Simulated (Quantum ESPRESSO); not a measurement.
# MgS (P6_3mc) in Quantum ESPRESSO: a series of runs

One crystal, MgS, is run at these levels: r2SCAN; tasks: single point, equation of state.

All numbers are computed with Quantum ESPRESSO 7.5; they aren't measurements. Logs are shortened: lines on timing, memory, paths and dates and some standing lists are left out, and cuts for length are marked.

## 1. The crystal as given

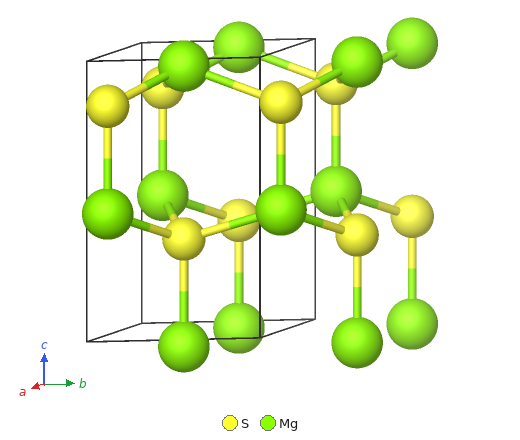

The structure, seen slightly off an axis (sulfur yellow, magnesium green).

The cell comes from a database or a generator and needn't be the stable form of this composition.

## 2. Single point, r2SCAN, 21.31 Å³/atom

The input, pw.in:

```
&CONTROL
  calculation = 'scf'
  prefix = 'pwscf'
  outdir = './tmp'
  pseudo_dir = './pseudo'
  tprnfor = .true.
  tstress = .true.
  disk_io = 'nowf'
/
&SYSTEM
  ibrav = 0
  nat = 4
  ntyp = 2
  ecutwfc = 70
  nbnd = 24
  input_dft = 'r2scan'
  occupations = 'smearing'
  smearing = 'fd'
  degauss = 0.00367493
  nosym = .true.
  nr1 = 48
  nr2 = 48
  nr3 = 72
/
&ELECTRONS
  conv_thr = 1d-08
  electron_maxstep = 120
  mixing_beta = 0.5
/
ATOMIC_SPECIES
S     32.0600 S_ONCV_PBE-1.2.upf
Mg    24.3050 Mg_ONCV_PBE-1.2.upf
CELL_PARAMETERS angstrom
   3.9522600636    0.0000000000    0.0000000000
  -1.9761300318    3.4227576175    0.0000000000
   0.0000000000    0.0000000000    6.3009860259
ATOMIC_POSITIONS crystal
S      0.6666666667    0.3333333333    0.8792441500
S      0.3333333333    0.6666666667    0.3792441500
Mg     0.3333333333    0.6666666667    0.9957548500
Mg     0.6666666667    0.3333333333    0.4957548500
K_POINTS automatic
7 7 3 0 0 0
```

Potentials or basis: SG15 PBE 1.2.

Started as:

```sh
> OMP_NUM_THREADS=1 mpirun -n 2 pw.x -nk 2 -in pw.in > pw.out
```

pw.out:

```text
This program is part of the open-source Quantum ESPRESSO suite
     for quantum simulation of materials; please cite
         "P. Giannozzi et al., J. Phys.:Condens. Matter 21 395502 (2009);
         "P. Giannozzi et al., J. Phys.:Condens. Matter 29 465901 (2017);
         "P. Giannozzi et al., J. Chem. Phys. 152 154105 (2020);
     in publications or presentations arising from this work. More details at

     IMPORTANT: XC functional enforced from input :
     Exchange-correlation= R2SCAN
                           (   0   0   0   0   0 497 498)
     Any further DFT definition will be discarded
     Please, verify this is what you really want

     K-points division:     npool     =       2
     Subspace diagonalization in iterative solution of the eigenvalue problem:
     a serial algorithm will be used

     G-vector sticks info
     --------------------
     sticks:   dense  smooth     PW     G-vecs:    dense   smooth      PW
     Sum        1069    1069    313                45543    45543    7379

     Using Slab Decomposition

     bravais-lattice index     =            0
     lattice parameter (alat)  =       7.4687  a.u.
     unit-cell volume          =     575.2105 (a.u.)^3
     number of atoms/cell      =            4
     number of atomic types    =            2
     number of electrons       =        32.00
     number of Kohn-Sham states=           24
     kinetic-energy cutoff     =      70.0000  Ry
     charge density cutoff     =     280.0000  Ry
     scf convergence threshold =      1.0E-08
     mixing beta               =       0.5000
     number of iterations used =            8  plain     mixing
     Exchange-correlation= R2SCAN
                           (   0   0   0   0   0 497 498)

     celldm(1)=   7.468689  celldm(2)=   0.000000  celldm(3)=   0.000000
     celldm(4)=   0.000000  celldm(5)=   0.000000  celldm(6)=   0.000000

     crystal axes: (cart. coord. in units of alat)
               a(1) = (   1.000000   0.000000   0.000000 )
               a(2) = (  -0.500000   0.866025   0.000000 )
               a(3) = (   0.000000   0.000000   1.594274 )

     reciprocal axes: (cart. coord. in units 2 pi/alat)
               b(1) = (  1.000000  0.577350 -0.000000 )
               b(2) = (  0.000000  1.154701  0.000000 )
               b(3) = (  0.000000 -0.000000  0.627245 )

     PseudoPot. # 1 for S  read from file:
     S_ONCV_PBE-1.2.upf
     Pseudo is Norm-conserving, Zval =  6.0
     Generated using ONCVPSP code by D. R. Hamann
     Using radial grid of  602 points,  4 beta functions with:
                l(1) =   0
                l(2) =   0
                l(3) =   1
                l(4) =   1

     PseudoPot. # 2 for Mg read from file:
     Mg_ONCV_PBE-1.2.upf
     Pseudo is Norm-conserving, Zval = 10.0
     Generated using ONCVPSP code by D. R. Hamann
     Using radial grid of  602 points,  4 beta functions with:
                l(1) =   0
                l(2) =   0
                l(3) =   1
                l(4) =   1

     atomic species   valence    mass     pseudopotential
     S                 6.00    32.06000     S ( 1.00)
     Mg               10.00    24.30500     Mg( 1.00)

     No symmetry found

   Cartesian axes

     site n.     atom                  positions (alat units)
         1        S      tau(   1) = (   0.5000000   0.2886751   1.4017562  )
         2        S      tau(   2) = (  -0.0000000   0.5773503   0.6046191  )
         3        Mg     tau(   3) = (  -0.0000000   0.5773503   1.5875062  )
         4        Mg     tau(   4) = (   0.5000000   0.2886751   0.7903691  )

     number of k points=    74  Fermi-Dirac smearing, width (Ry)=  0.0037
                       cart. coord. in units 2pi/alat
        k(    1) = (   0.0000000   0.0000000   0.0000000), wk =   0.0136054
        k(    2) = (   0.0000000   0.0000000   0.2090816), wk =   0.0272109
        k(    3) = (   0.0000000   0.1649572   0.0000000), wk =   0.0272109
        k(    4) = (   0.0000000   0.1649572   0.2090816), wk =   0.0272109
        k(    5) = (   0.0000000   0.1649572  -0.2090816), wk =   0.0272109
        k(    6) = (   0.0000000   0.3299144   0.0000000), wk =   0.0272109
[... 66 lines left out ...]
        k(   73) = (   0.4285714   0.0824786   0.2090816), wk =   0.0272109
        k(   74) = (   0.4285714   0.0824786  -0.2090816), wk =   0.0272109

     Dense  grid:    45543 G-vectors     FFT dimensions: (  48,  48,  72)

     WARNING: libxc functional with ID  497 depends
      on external parameters: check the user_guide of
      QE if you need to modify them or to check their
      default values.

     WARNING: libxc functional with ID  498 depends
      on external parameters: check the user_guide of
      QE if you need to modify them or to check their
      default values.

     Initial potential from superposition of free atoms

     starting charge      31.8485, renormalised to      32.0000
     Starting wfcs are random

     Self-consistent Calculation

     iteration #  1     ecut=    70.00 Ry     beta= 0.50
     Davidson diagonalization with overlap
     ethr =  1.00E-02,  avg # of iterations =  8.7

     total energy              =    -258.74847170 Ry
     estimated scf accuracy    <      47.42605723 Ry

     iteration #  2     ecut=    70.00 Ry     beta= 0.50
     Davidson diagonalization with overlap
     ethr =  1.00E-02,  avg # of iterations =  1.0

     total energy              =    -258.89724243 Ry
     estimated scf accuracy    <      10.75368491 Ry

     iteration #  3     ecut=    70.00 Ry     beta= 0.50
     Davidson diagonalization with overlap
     ethr =  1.00E-02,  avg # of iterations =  1.0

     total energy              =    -258.90659205 Ry
     estimated scf accuracy    <       0.03551213 Ry

     iteration #  4     ecut=    70.00 Ry     beta= 0.50
     Davidson diagonalization with overlap
     ethr =  1.11E-04,  avg # of iterations =  4.2

     total energy              =    -258.90720979 Ry
     estimated scf accuracy    <       0.00252707 Ry

     iteration #  5     ecut=    70.00 Ry     beta= 0.50
     Davidson diagonalization with overlap
     ethr =  7.90E-06,  avg # of iterations =  5.3

     total energy              =    -258.90731542 Ry
     estimated scf accuracy    <       0.00004779 Ry

     iteration #  6     ecut=    70.00 Ry     beta= 0.50
     Davidson diagonalization with overlap
     ethr =  1.49E-07,  avg # of iterations =  3.1

     total energy              =    -258.90733608 Ry
     estimated scf accuracy    <       0.00000374 Ry

     iteration #  7     ecut=    70.00 Ry     beta= 0.50
     Davidson diagonalization with overlap
     ethr =  1.17E-08,  avg # of iterations =  2.0

     total energy              =    -258.90733654 Ry
     estimated scf accuracy    <       0.00000062 Ry

     iteration #  8     ecut=    70.00 Ry     beta= 0.50
     Davidson diagonalization with overlap
     ethr =  1.94E-09,  avg # of iterations =  2.0

     total energy              =    -258.90733659 Ry
     estimated scf accuracy    <       0.00000003 Ry

     iteration #  9     ecut=    70.00 Ry     beta= 0.50
     Davidson diagonalization with overlap
     ethr =  1.06E-10,  avg # of iterations =  2.2

     total energy              =    -258.90733659 Ry
     estimated scf accuracy    <       0.00000001 Ry

     iteration # 10     ecut=    70.00 Ry     beta= 0.50
     Davidson diagonalization with overlap
     ethr =  4.44E-11,  avg # of iterations =  1.0

     End of self-consistent calculation

          k = 0.0000 0.0000 0.0000 (  5659 PWs)   bands (ev):

   -73.0147 -73.0146 -37.8162 -37.8123 -37.8032 -37.8032 -37.8025 -37.8025
    -8.3728  -7.5297   0.3549   3.2009   3.2009   3.6433   3.6433   3.8234
     8.1872   9.4178  12.1594  12.1594  12.9852  13.2680  13.2680  13.9155

          k = 0.0000 0.0000 0.2091 (  5672 PWs)   bands (ev):

   -73.0148 -73.0145 -37.8152 -37.8132 -37.8031 -37.8031 -37.8027 -37.8027
    -8.1873  -7.7697   1.0480   2.6733   3.3061   3.3061   3.5272   3.5272
     9.2290   9.6643  12.1062  12.1062  12.4271  12.6221  12.6221  12.9758

          k = 0.0000 0.1650 0.0000 (  5685 PWs)   bands (ev):

   -73.0148 -73.0146 -37.8160 -37.8124 -37.8037 -37.8034 -37.8031 -37.8026
    -8.2595  -7.4741   0.5277   2.5827   3.0221   3.0286   3.5980   3.7357
     8.9376  10.0534  11.5940  12.2963  12.6666  12.9853  13.3306  13.4127

          k = 0.0000 0.1650 0.2091 (  5665 PWs)   bands (ev):

   -73.0147 -73.0146 -37.8151 -37.8133 -37.8035 -37.8032 -37.8032 -37.8028
    -8.0846  -7.6949   1.1040   2.3314   2.8305   3.1597   3.3454   3.4434
     9.6637  10.3098  11.4759  11.6646  12.3802  12.5511  13.0988  13.4595

          k = 0.0000 0.1650-0.2091 (  5665 PWs)   bands (ev):

   -73.0147 -73.0146 -37.8151 -37.8133 -37.8035 -37.8032 -37.8032 -37.8028
    -8.0846  -7.6949   1.1040   2.3314   2.8305   3.1597   3.3454   3.4434
     9.6637  10.3098  11.4759  11.6646  12.3802  12.5511  13.0988  13.4595

          k = 0.0000 0.3299 0.0000 (  5679 PWs)   bands (ev):

   -73.0147 -73.0146 -37.8154 -37.8127 -37.8048 -37.8043 -37.8037 -37.8029
    -7.9689  -7.3616   0.9956   1.4750   2.0049   2.7159   3.4342   3.4587
     9.6545  10.1594  10.7910  12.2288  12.5081  12.8075  13.4800  14.2606

          k = 0.0000 0.3299 0.2091 (  5678 PWs)   bands (ev):

   -73.0147 -73.0146 -37.8148 -37.8135 -37.8046 -37.8043 -37.8035 -37.8031
    -7.8279  -7.5252   0.9719   1.4458   2.3071   2.8804   3.2489   3.2529
     9.4136  10.0866  11.1807  11.8180  12.8634  13.1128  13.6539  14.2327

          k = 0.0000 0.3299-0.2091 (  5678 PWs)   bands (ev):

   -73.0147 -73.0146 -37.8148 -37.8135 -37.8046 -37.8043 -37.8035 -37.8031
    -7.8279  -7.5252   0.9719   1.4458   2.3071   2.8804   3.2489   3.2529
     9.4136  10.0866  11.1807  11.8180  12.8634  13.1128  13.6539  14.2327
[... 367 lines left out ...]
          k = 0.4286-0.0825 0.2091 (  5698 PWs)   bands (ev):

   -73.0148 -73.0147 -37.8146 -37.8136 -37.8051 -37.8049 -37.8039 -37.8034
    -7.6418  -7.4254   0.7958   1.0541   2.2481   2.5448   2.8104   3.3244
     9.5428  10.1466  11.0173  12.0861  12.2615  12.9689  13.7782  14.5004

          k = 0.4286-0.0825-0.2091 (  5698 PWs)   bands (ev):

   -73.0148 -73.0147 -37.8146 -37.8136 -37.8051 -37.8049 -37.8039 -37.8034
    -7.6418  -7.4254   0.7958   1.0541   2.2481   2.5448   2.8104   3.3244
     9.5428  10.1466  11.0173  12.0861  12.2615  12.9689  13.7782  14.5004

          k = 0.4286 0.0825 0.0000 (  5693 PWs)   bands (ev):

   -73.0148 -73.0146 -37.8149 -37.8131 -37.8053 -37.8049 -37.8040 -37.8032
    -7.7473  -7.3147   1.0769   1.4053   1.5695   2.3453   3.0571   3.1329
     9.8781  10.1544  10.9474  12.1109  12.1333  13.1537  13.5913  14.9943

          k = 0.4286 0.0825 0.2091 (  5698 PWs)   bands (ev):

   -73.0148 -73.0147 -37.8146 -37.8136 -37.8051 -37.8049 -37.8039 -37.8034
    -7.6418  -7.4254   0.7958   1.0541   2.2481   2.5448   2.8104   3.3244
     9.5428  10.1466  11.0173  12.0861  12.2615  12.9689  13.7782  14.5004

          k = 0.4286 0.0825-0.2091 (  5698 PWs)   bands (ev):

   -73.0148 -73.0147 -37.8146 -37.8136 -37.8051 -37.8049 -37.8039 -37.8034
    -7.6418  -7.4254   0.7958   1.0541   2.2481   2.5448   2.8104   3.3244
     9.5428  10.1466  11.0173  12.0861  12.2615  12.9689  13.7782  14.5004

     the Fermi energy is     5.3627 ev

!    total energy              =    -258.90733660 Ry
     estimated scf accuracy    <          3.4E-10 Ry
     smearing contrib. (-TS)   =      -0.00000000 Ry
     internal energy E=F+TS    =    -258.90733660 Ry

     The total energy is F=E-TS. E is the sum of the following terms:
     one-electron contribution =    -164.38509031 Ry
     hartree contribution      =      80.10830427 Ry
     xc contribution           =     -37.45727081 Ry
     ewald contribution        =    -137.17327974 Ry

     convergence has been achieved in  10 iterations

     Forces acting on atoms (cartesian axes, Ry/au):

     atom    1 type  1   force =     0.00000013   -0.00000002   -0.00183584
     atom    2 type  1   force =     0.00000002    0.00000025   -0.00183510
     atom    3 type  2   force =     0.00000023   -0.00000017    0.00183261
     atom    4 type  2   force =    -0.00000038   -0.00000006    0.00183832

     Total force =     0.003671     Total SCF correction =     0.000014

     Computing stress (Cartesian axis) and pressure

          total   stress  (Ry/bohr**3)                   (kbar)     P=       46.15
   0.00032741  -0.00000000   0.00000000           48.16       -0.00        0.00
  -0.00000000   0.00032741   0.00000000           -0.00       48.16        0.00
   0.00000000   0.00000000   0.00028640            0.00        0.00       42.13

=------------------------------------------------------------------------------=
   JOB DONE.
=------------------------------------------------------------------------------=
```

Wall time 3.9 min (2 MPI ranks of Intel Xeon 6975P-C (Granite Rapids), shared host); peak memory 0.4 GiB.

Results:

```yaml
Free_energy: -3522.6138 eV
Pressure: 4.6 GPa
Largest_force: 0.047 eV/Å
Band_gap_on_the_k_mesh: 4.36 eV, direct
```

Caveat: the potentials were made for another functional, which shifts forces and pressure.

## 3. Single point, r2SCAN, 21.76 Å³/atom

pw.in, as its differences from that of step 2:

```diff
@@ -33,5 +33,5 @@
 CELL_PARAMETERS angstrom
-   3.9522600636    0.0000000000    0.0000000000
-  -1.9761300318    3.4227576175    0.0000000000
-   0.0000000000    0.0000000000    6.3009860259
+   3.9800937980    0.0000000000    0.0000000000
+  -1.9900468990    3.4468623386    0.0000000000
+   0.0000000000    0.0000000000    6.3453606289
 ATOMIC_POSITIONS crystal
```

Potentials or basis: SG15 PBE 1.2.

Started as:

```sh
> OMP_NUM_THREADS=1 mpirun -n 2 pw.x -nk 2 -in pw.in > pw.out
```

Run time: 3.7 min. Hardware: 2 MPI ranks of Intel Xeon 6975P-C (Granite Rapids), shared host; peak memory 0.4 GiB.

It converged, with:

```yaml
Free_energy: -3522.6596 eV
Pressure: 3.0 GPa
Largest_force: 0.049 eV/Å
Band_gap_on_the_k_mesh: 4.25 eV, direct
```

Caveat: the potentials were made for another functional, which shifts forces and pressure.

## 4. Single point, r2SCAN, 22.22 Å³/atom

pw.in, as its differences from that of step 3:

```diff
@@ -33,5 +33,5 @@
 CELL_PARAMETERS angstrom
-   3.9800937980    0.0000000000    0.0000000000
-  -1.9900468990    3.4468623386    0.0000000000
-   0.0000000000    0.0000000000    6.3453606289
+   4.0075435882    0.0000000000    0.0000000000
+  -2.0037717941    3.4706345542    0.0000000000
+   0.0000000000    0.0000000000    6.3891231196
 ATOMIC_POSITIONS crystal
```

Started as:

```sh
> OMP_NUM_THREADS=1 mpirun -n 2 pw.x -nk 2 -in pw.in > pw.out
```

It took 3.8 min on 2 MPI ranks of Intel Xeon 6975P-C (Granite Rapids), shared host; peak memory 0.4 GiB.

The run converged. Its results:

```
Free energy            : -3522.6886 eV
Pressure               : 1.6 GPa
Largest force          : 0.051 eV/Å
Band gap on the k mesh : 4.14 eV, direct
```

Caveat: the potentials were made for another functional, which shifts forces and pressure.

## 5. Single point, r2SCAN, 22.67 Å³/atom

pw.in, as its differences from that of step 4:

```diff
@@ -33,5 +33,5 @@
 CELL_PARAMETERS angstrom
-   4.0075435882    0.0000000000    0.0000000000
-  -2.0037717941    3.4706345542    0.0000000000
-   0.0000000000    0.0000000000    6.3891231196
+   4.0346224068    0.0000000000    0.0000000000
+  -2.0173112034    3.4940854990    0.0000000000
+   0.0000000000    0.0000000000    6.4322941800
 ATOMIC_POSITIONS crystal
```

Started as:

```sh
> OMP_NUM_THREADS=1 mpirun -n 2 pw.x -nk 2 -in pw.in > pw.out
```

It took 3.8 min on 2 MPI ranks of Intel Xeon 6975P-C (Granite Rapids), shared host; peak memory 0.42 GiB.

It converged, with:

```yaml
Free_energy: -3522.7021 eV
Pressure: 0.3 GPa
Largest_force: 0.053 eV/Å
Band_gap_on_the_k_mesh: 4.04 eV, direct
```

Caveat: the potentials were made for another functional, which shifts forces and pressure.

## 6. Single point, r2SCAN, 23.12 Å³/atom

pw.in, as its differences from that of step 5:

```diff
@@ -33,5 +33,5 @@
 CELL_PARAMETERS angstrom
-   4.0346224068    0.0000000000    0.0000000000
-  -2.0173112034    3.4940854990    0.0000000000
-   0.0000000000    0.0000000000    6.4322941800
+   4.0613425392    0.0000000000    0.0000000000
+  -2.0306712696    3.5172258124    0.0000000000
+   0.0000000000    0.0000000000    6.4748933962
 ATOMIC_POSITIONS crystal
```

Potentials or basis: SG15 PBE 1.2.

Started as:

```sh
> OMP_NUM_THREADS=1 mpirun -n 2 pw.x -nk 2 -in pw.in > pw.out
```

Run time: 3.5 min. Hardware: 2 MPI ranks of Intel Xeon 6975P-C (Granite Rapids), shared host; peak memory 0.42 GiB.

It converged, with:

```yaml
Free_energy: -3522.7017 eV
Pressure: -0.8 GPa
Largest_force: 0.054 eV/Å
Band_gap_on_the_k_mesh: 3.94 eV, direct
```

Caveat: the potentials were made for another functional, which shifts forces and pressure.

## 7. Single point, r2SCAN, 23.58 Å³/atom

pw.in, as its differences from that of step 6:

```diff
@@ -33,5 +33,5 @@
 CELL_PARAMETERS angstrom
-   4.0613425392    0.0000000000    0.0000000000
-  -2.0306712696    3.5172258124    0.0000000000
-   0.0000000000    0.0000000000    6.4748933962
+   4.0877156323    0.0000000000    0.0000000000
+  -2.0438578162    3.5400655811    0.0000000000
+   0.0000000000    0.0000000000    6.5169393366
 ATOMIC_POSITIONS crystal
```

Started as:

```sh
> OMP_NUM_THREADS=1 mpirun -n 2 pw.x -nk 2 -in pw.in > pw.out
```

It took 3.7 min on 2 MPI ranks of Intel Xeon 6975P-C (Granite Rapids), shared host; peak memory 0.4 GiB.

It converged, with:

```
Free energy            : -3522.6887 eV
Pressure               : -1.9 GPa
Largest force          : 0.054 eV/Å
Band gap on the k mesh : 3.84 eV, direct
```

Caveat: the potentials were made for another functional, which shifts forces and pressure.

## 8. Single point, r2SCAN, 24.03 Å³/atom

pw.in, as its differences from that of step 7:

```diff
@@ -33,5 +33,5 @@
 CELL_PARAMETERS angstrom
-   4.0877156323    0.0000000000    0.0000000000
-  -2.0438578162    3.5400655811    0.0000000000
-   0.0000000000    0.0000000000    6.5169393366
+   4.1137527396    0.0000000000    0.0000000000
+  -2.0568763698    3.5626143774    0.0000000000
+   0.0000000000    0.0000000000    6.5584496235
 ATOMIC_POSITIONS crystal
```

Started as:

```sh
> OMP_NUM_THREADS=1 mpirun -n 2 pw.x -nk 2 -in pw.in > pw.out
```

Run time: 3.8 min. Hardware: 2 MPI ranks of Intel Xeon 6975P-C (Granite Rapids), shared host; peak memory 0.42 GiB.

It converged, with:

```yaml
Free_energy: -3522.6643 eV
Pressure: -2.8 GPa
Largest_force: 0.053 eV/Å
Band_gap_on_the_k_mesh: 3.74 eV, direct
```

Caveat: the potentials were made for another functional, which shifts forces and pressure.

## 9. Equation of state, r2SCAN

Potentials or basis: SG15 PBE 1.2.

No new run: the results of the series are fitted here.

Results:

| Quantity | Value |
| --- | --- |
| Equilibrium volume | 22.88 Å³/atom |
| Bulk modulus at fixed shape and positions | 59 GPa |
| Pressure derivative of the bulk modulus | 4.0 |

Energy against volume, from the lowest point:
```
volume (Å³/atom)  energy (meV/atom)
          21.309              22.08
          21.763              10.62
          22.216               3.37
          22.670               0.00
          23.123               0.10
          23.576               3.35
          24.030               9.44
```

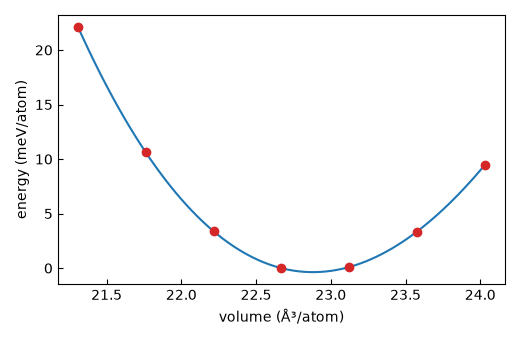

E(V) and its fit.

Caveat: the potentials were made for another functional, which shifts forces and pressure; the cell was scaled at fixed shape and fractional positions, which overstates the stiffness of a crystal with free parameters, most of all of layers and chains.
